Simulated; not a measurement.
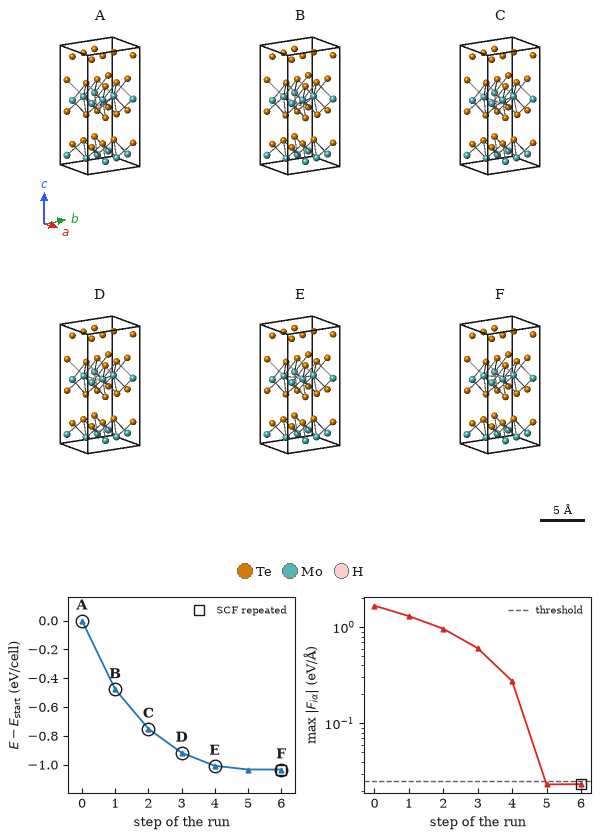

Frames of a relaxation of a defect cell of composition Te₂₈Mo₁₄H, marked on the history of the run. The picture is a ball-and-stick view of the cell of the calculation (origin shifted), seen slightly off an axis.

Case: H interstitial, charge +0, atoms relaxed at the host's cell.

Computed with DFT PBE+D3(BJ), scalar-relativistic, plane waves, PAW. Set-up: plane-wave cutoff 420 eV; k-point mesh 2 × 2 × 2; occupations gaussian; smearing width 0.01 eV; collinear spin; atoms relaxed in a fixed cell; force threshold 0.025 eV/Å; at most 45 steps.

Describe the path.

Over 5 accepted moves (6 points after the start) the energy falls by 1.032 eV per cell of the calculation. Largest force component: 1.7 eV/Å at the start, 0.023 eV/Å at the end. 1 step only repeated the SCF at the same geometry. The H atom moves most: 0.94 Å along +c. Largest moves by element: H 0.94 Å, Te 0.07 Å, Mo 0.05 Å. The cell stays as it was. Some distances before and after: H–Te 2.186 → 2.760 Å, H–Mo 2.244 → 1.975 Å, Mo–Te 2.716 → 2.739 Å. Among the angles between lasting bonds that change: Mo–H–Mo 102.4° → 120.0°, Mo–Te–Mo 80.1° → 77.2°, Te–Mo–Te 84.0° → 86.0°. The program noted that the starting moments weren't kept. From step 0 to 1: the H atom moves most (0.20 Å), energy −0.476 eV per cell of the calculation. From step 1 to 2: the H atom moves most (0.20 Å), energy −0.273 eV per cell of the calculation. From step 2 to 3: the H atom moves most (0.19 Å), energy −0.166 eV per cell of the calculation. From step 3 to 4: the H atom moves most (0.19 Å), energy −90.5 meV per cell of the calculation. From step 4 to 6: the H atom moves most (0.16 Å), energy −25.7 meV per cell of the calculation.

Time and hardware: the PBE+D3(BJ) relaxation behind this (43 atoms in its input) took 6.6 min (wall time) on 4 threads of Intel Xeon 6975P-C (Granite Rapids), with a peak memory of 7.2 GiB. Command: `dft run input.yaml --threads 4 --pin off --max-ram 10240MiB --backend cpu --events-out ev --progress --plain --runs-dir out`. The machine was shared, and the program was a development build.
